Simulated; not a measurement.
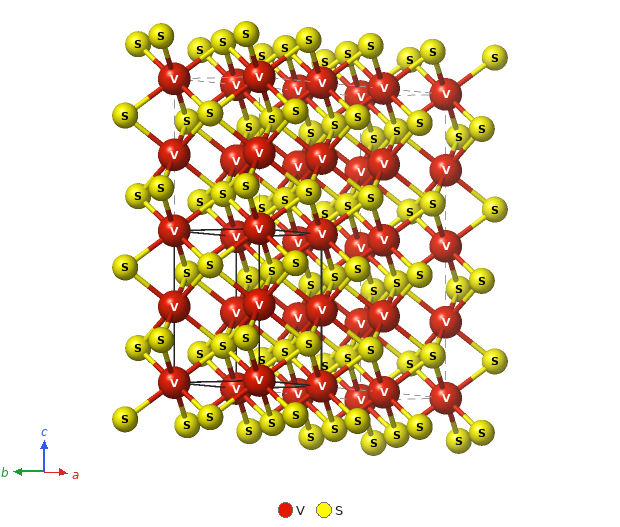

System VS (space group P6_3/mmc, No. 194); source of the atomic positions: the input geometry of an electronic-structure calculation (not necessarily at equilibrium).

Bonds are taken as S–V below 2.7 Å; no other contact counts. Simplification: prune 0- and 1-connected atoms, fold 2-connected ones into links.

What kind of net remains, and which atoms are its nodes?

Answer. A binodal (6,6)-connected, three-periodic net: S is a 6-connected node; V is a 6-connected node, in the ratio 1:1.

Does the net have a name?

Answer. It is the nia net, known from NiAs.

Is the net interpenetrated?

Answer. It is a single net, without interpenetration.

Give the point symbol of each node (shortest cycle at each angle).

Answer. S: 4⁹·6⁶; V: 4¹²·6³.

Give the first five terms of the coordination sequence (nodes one, two, three … edges away).

Answer. S: 6, 18, 42, 74, 114; V: 6, 20, 42, 74, 114.

The simplified net, drawn on the atoms' positions. Nodes are coloured by element. Short stubs are edges that leave the cut-out.

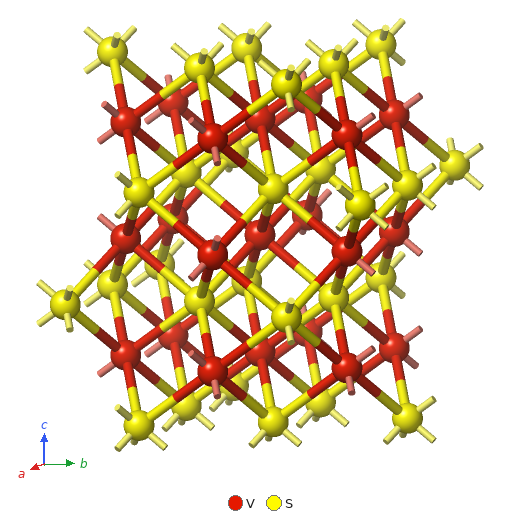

Time and hardware: the calculation behind this (4 atoms in its input) took 5.8 s on 2 threads (processor not recorded). The program was a development build.
